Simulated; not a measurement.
**Run report: PtTe2, single-point calculation (part 2 of 2)**

Continued. System: PtTe2 (P-3m1, 3 atoms in the cell). Method: DFT r2SCAN+U, scalar-relativistic, plane waves, PAW, Ueff = 1 eV on Pt atom 3 d, spin-polarised; cutoff 500 eV, 6×6×4 k-mesh, Gaussian smearing of 0.05 eV, collinear spins. The structure derives from an entry of the Crystallography Open Database. It belongs to a series of runs on one base structure; here: random orbitals: harmonics, high filling.

Geometry of the input (Å; fractional positions):
```
4.0180  0.0000  0.0000
-2.0090  3.4797  0.0000
0.0000  0.0000  5.2120
Te 0.3333  0.6667  0.2500
Te 0.6667  0.3333  0.7500
Pt 0.0000  0.0000  0.0000
```

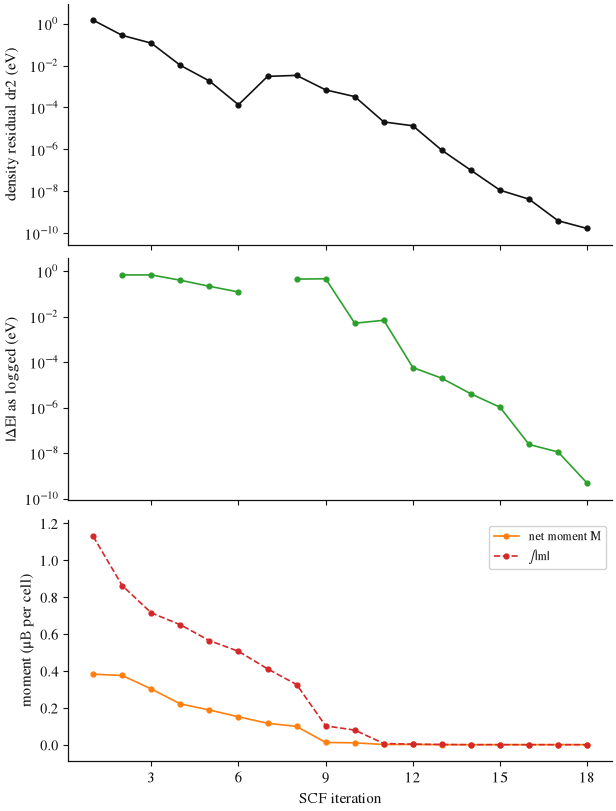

*Convergence of the self-consistent field: density residual dr2, size of the energy change and magnetic moment against the SCF iteration.*

The residual comes down, with one marked jump up, by a factor of about 25, at step 7. The net moment goes from 0.4 to 0.0 μB per cell, and ∫|m| falls to zero.

```
this state was not tested for a lower state beside it, because the mixer in use, unlike msr1, does not test its closes by its own steps (another_mixer; see scf.mixing.algorithm and scf.lower_state_search)
SCF converged after 18 iterations
Magnetization: 0.0000 μB (25.0000 up, 25.0000 down)
Absolute magnetization: 0.0000 μB (∫|ρ↑−ρ↓|, with the PAW one-centre terms)
Spin contamination: 0.0000 ħ² per cell (⟨S²⟩ above its minimum at these occupations)
Per-site moments (μB) at R_I (Å): [(1.1133481835273273e-6, 1.0975328539957738), (1.1133481836503282e-6, 1.0975328539957738), (-1.3430634735449296e-6, 1.0975328539957738)]
Free energy (F): -26527.216877 eV
Harris-Foulkes:  -26527.216877 eV  (|F-HF|=2.80e-10)
Internal energy: -26527.216139 eV  (E = F + TS)
E sigma→0 (E₀):  -26527.216508 eV
Entropy (-TS):   -0.000738 eV (-0.246 meV/atom)
Fermi energy:    13.906853 eV
--- Per-component energies (eV) ---
  E_band       = -740.538941
  E_kinetic    = 1003.412162
  E_local      = -4562.167921  (includes V_loc(G=0)·N_el)
  E_nonlocal   = -419.567802
  E_hartree    = 2426.271763
  E_xc         = -482.847483
  E_vxc        = -564.700075  (∫ρ·V_xc dr)
  E_hubbard    = 0.415654  (on-site DFT+U / exact-exchange correction)
  E_vhub       = -3.652015  (the Hubbard potential's part of the band-sum identity)
  E_paw        = -18853.652147  (= ΣΔE_a)
  E_vpaw       = -1081.935733  (= ΣTr[D̂ρ^β])
  E_aug_tail   = 0.000093  (compensation charges beyond the density's cutoff)
  E_vtau       = 35.529100  (kinetic-family band-sum trace: ∫τ·v_τ [+ j·A + Jᵃ·Aᵃ] dr)
  E_ewald      = -5639.418675
  E_core_change = 0.338216  (= ΣΔE_core)
  E_smearing   = -0.000738  (= −TS)
  E_closure    = 0.000000  (closes the sum)
  Σ components = -26527.216877   (vs F -26527.216877, Δ=0.00e0)
--- Specified on-site occupations, and those of the state reported ---
  electrons in the specified blocks: 5.9000 specified, 8.9667 found
  site 2 (l=d) ↓: largest change of an orbital's occupation 0.9571; electrons 1.0500 specified, 4.4833 found; spectral distance 1.7247
  site 2 (l=d) ↑: largest change of an orbital's occupation 0.1929; electrons 4.8500 specified, 4.4833 found; spectral distance 0.2730
--- Forces (eV/Å), atoms counted from 1 ---
  atom   1  Te     0.00000000    -0.00000165     0.82433370
  atom   2  Te    -0.00000000     0.00000165    -0.82433370
  atom   3  Pt    -0.00000000     0.00000000     0.00000000
  max |Σ_I F_I| component: 1.58e-30 eV/Å
--- Stress (GPa, compression-positive) ---
        6.050283      -0.000000       0.000000
       -0.000000       6.050284      -0.000008
        0.000000      -0.000007       6.211126
  P = ⅓ Tr σ = 6.1039 GPa (61.039 kbar)
--- Band table (eV; the first three rows and the last of 94) ---
  k-point 0 ↑: bands = ["-87.4780", "-41.1627", "-41.1627", "-41.0298", "-24.7280", "-24.7280", "-24.7093", "-24.7093", "-24.7088", "-24.7082", "-24.7082", "-24.7049", "-24.6958", "-24.6958", "-0.9665", "2.7765", "6.5526", "7.3424", "7.3424", "9.2961", "9.2961", "10.7110", "13.2096", "13.2096", "15.0258", "15.0258", "15.2903", "16.9505", "18.7599", "20.0799", "20.0799", "23.9179", "24.0340"]
  k-point 1 ↑: bands = ["-87.4780", "-41.1627", "-41.1627", "-41.0298", "-24.7253", "-24.7253", "-24.7105", "-24.7105", "-24.7100", "-24.7100", "-24.7082", "-24.7054", "-24.6956", "-24.6956", "-0.6923", "1.9148", "7.3825", "7.3825", "7.5897", "9.2763", "9.2763", "10.8917", "12.8627", "12.8627", "14.0242", "15.5975", "15.5975", "17.4214", "19.5091", "19.6702", "19.6702", "22.6833", "22.7932"]
  k-point 2 ↑: bands = ["-87.4780", "-41.1627", "-41.1627", "-41.0298", "-24.7208", "-24.7208", "-24.7144", "-24.7144", "-24.7108", "-24.7108", "-24.7072", "-24.7064", "-24.6953", "-24.6953", "-0.2266", "1.0298", "7.4237", "7.4237", "8.5532", "9.2578", "9.2578", "11.5274", "12.4172", "12.5949", "12.5949", "16.1960", "16.1960", "18.2853", "19.1460", "19.1460", "20.1386", "21.3034", "21.6334"]
  k-point 46 ↓: bands = ["-87.4780", "-41.1662", "-41.1643", "-41.0295", "-24.7262", "-24.7196", "-24.7178", "-24.7118", "-24.7091", "-24.7057", "-24.7051", "-24.6996", "-24.6968", "-24.6948", "1.1220", "1.5542", "6.8520", "7.6417", "8.2138", "8.5996", "9.2915", "9.6018", "10.0152", "11.0695", "11.9013", "14.4350", "15.9437", "18.3982", "19.6909", "20.8309", "21.9425", "22.8723", "23.8645"]
Occupation matrices written to [file]
--- Löwdin populations: 3 sites ---
  site symbol       q [e]    m [muB]
     0     Te     15.9671     0.0000
     1     Te     15.9671     0.0000
     2     Pt     17.7994    -0.0000
  spilling = 0.005329 (of n_electrons = 50.000000)
--- Occupation matrices: 1 shell (run DFT+U table (all-electron-ortho-atomic); ε = 8.56e-4) ---
  Pt2 d_5D: site group D3d (-3m)
  Pt2 d_5D up     Tr n = 4.4833  λ = 0.777 0.777 0.975 0.977 0.977  [2× yz 0.30 Eg(1.00) | z2 1.00 A1g(1.00) | 2× x2-y2 0.30 Eg(1.00)]
  Pt2 d_5D dn     Tr n = 4.4833  λ = 0.777 0.777 0.975 0.977 0.977  [2× xz 0.30 Eg(1.00) | z2 1.00 A1g(1.00) | 2× xy 0.30 Eg(1.00)]
  specified occupation → Pt2 d_5D up: matrix, ‖Δ‖_F = 0.2730, Tr Δ = +0.3667, displaced = 0.2024, d_λ = 0.2730; orbital distance = 0.0000
  specified occupation → Pt2 d_5D dn: matrix, ‖Δ‖_F = 1.7900, Tr Δ = -3.4333, displaced = 1.8400, d_λ = 1.7247; orbital distance = 1.0510
  Tr n, λ and their labels are of the run-group-symmetrised matrices; stabiliser: 24 of 24 elements of G0×{1,Θ} (closed), max defect 1.1e-6 at τ = 1.8e-4
```

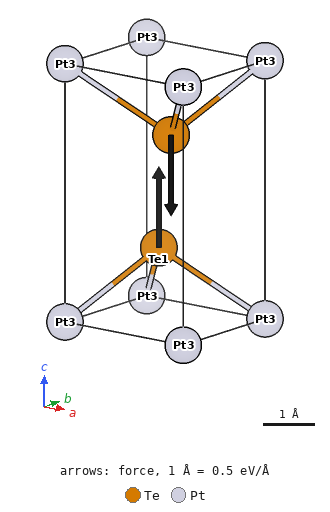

*Forces on the atoms as black arrows (ball-and-stick view of the cell of the calculation, seen slightly off an axis; atoms are numbered from 1 in the order of the input).*

The largest act on Te1, Te2 (0.82 eV/Å). The geometry is not a stationary point of this energy.

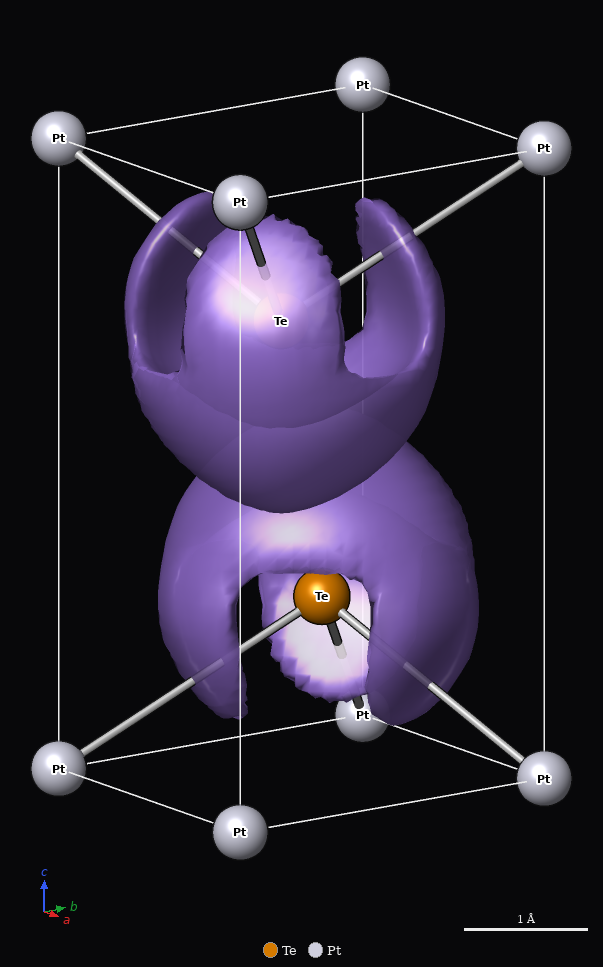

*Isosurface of the ELF at 0.55 (purple), seen slightly off an axis. Only the valence region is drawn (cores and ρ < 0.01 e/Å³ removed). Sticks mark near contacts. The outline is the cell set on symmetry axes.*

Values along some short contacts: Te–Pt (2.66 Å): the ELF is about 0.55 at the midpoint. The plotted fields are those of the smooth pseudo-waves, so they aren't physical inside the PAW spheres.

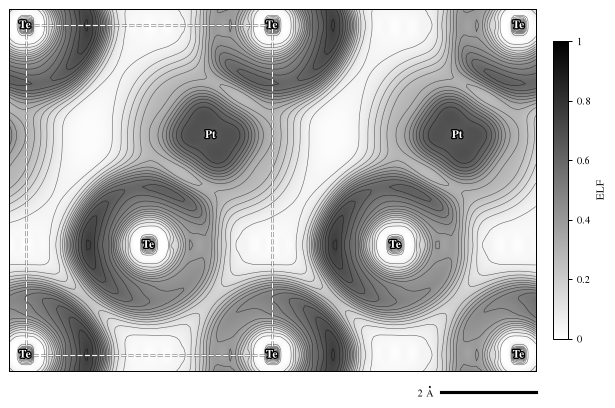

*ELF on the (110) plane of the conventional cell.*

The section cuts through Te and Pt sites. Te–Pt (2.66 Å): the ELF is about 0.55 at the midpoint. The strong features right at Pt lie inside the PAW spheres (semicore, d or f shells) and say nothing about bonding.

Results in brief

- outcome: converged
- space group (tolerance 0.01 Å): P-3m1 (164)
- electrons treated: 50
- free energy: −26527.2169 eV
- Fermi energy: 13.907 eV
- gap on the k-point mesh: none (metallic)
- net moment of the cell: 0.00 μB
- integrated absolute moment: 0.00 μB
- pressure: 6.10 GPa
- largest force (length of the vector): 0.824 eV/Å
- wall time: 15 s (CPU time 56 s)
- peak memory: 0.82 GiB

Notes

Warnings of the run: starting moments were lost or changed; the typed occupations were not kept; no lower state was ruled out; the occupation matrices lower the symmetry. Spin–orbit coupling is left out, which matters for Pt. The cell is under a pressure of 6.1 GPa at this level, so it is not at its volume of zero pressure.

Hardware: 4 threads of Intel Xeon at 2.6 GHz (Ice Lake). The host was shared with other jobs. The program was a development build.
